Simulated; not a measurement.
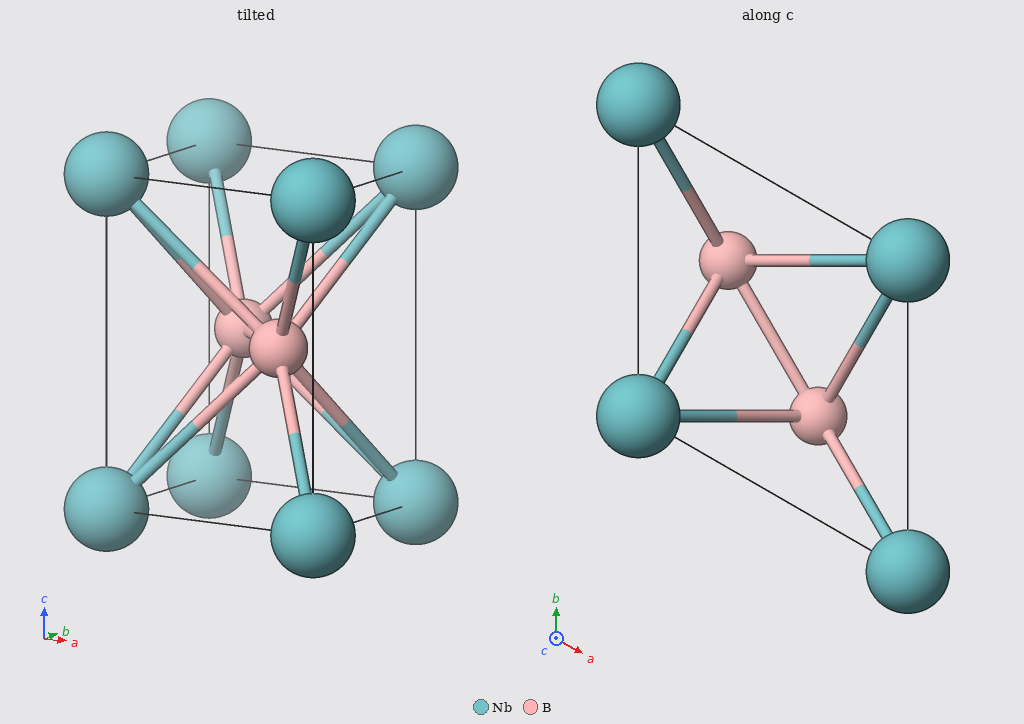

Structure drawing (ball-and-stick), viewed slightly off an axis and along the c axis. The lines enclose the conventional unit cell; boundary atoms appear with their images.

NbB₂, AlB₂ type, space group P6/mmm (No. 191), a = 3.109 Å, b = 3.109 Å, c = 3.327 Å, α = 90.00°, β = 90.00°, γ = 120.00°. The initial geometry was a structure as deposited in the Crystallography Open Database. Earlier steps of the study may have refined or changed the cell and positions. A calculation with the program used it as input.

This one geometry was computed with an electronic-structure code (DFT, plane waves, PAW) at four levels of theory: LDA, PBE, r2SCAN and PBE with spin-orbit coupling.

Question: Which level gives the highest pressure at this volume, and what does that say about its equilibrium volume?

Answer: Highest: PBE (0.0 GPa) and PBE with spin-orbit coupling (0.0 GPa), which points to the largest equilibrium volume. Lowest, with the smallest volume: LDA (-11.0 GPa). Levels within 0.5 GPa of each other can't be told apart.

Question: How does the band gap change with the level of theory?

Answer: All levels give a metal.

Question: Collect the results in a table.

Answer:
| level | cutoff (eV) | k-mesh of the run's cell | gap (eV) | pressure (GPa) |
| --- | --- | --- | --- | --- |
| LDA | 420 | 18×18×14 | metal | -11.0 |
| PBE | 420 | 18×18×14 | metal | 0.0 |
| r2SCAN | 500 | 18×18×14 | metal | -1.6 |
| PBE with spin-orbit coupling | 420 | 18×18×14 | metal | 0.0 |

Gaps are taken on the k-mesh or band path of each run.

Wall-clock times with 3 atoms in the input: PBE single point, 85 s; LDA single point, 98 s; r2SCAN single point, 2.1 min; PBE single point with spin-orbit coupling, 2.3 min. They ran on one thread of Intel Xeon at 2.5 GHz (Skylake/Cascade Lake). Launch command: `dft run input.yaml --threads 1 --pin off --max-ram 2560MiB --backend cpu --events-out ev --progress --plain --runs-dir out`. Each time covers all that its run computed. The hosts were shared, and the program was a development build.
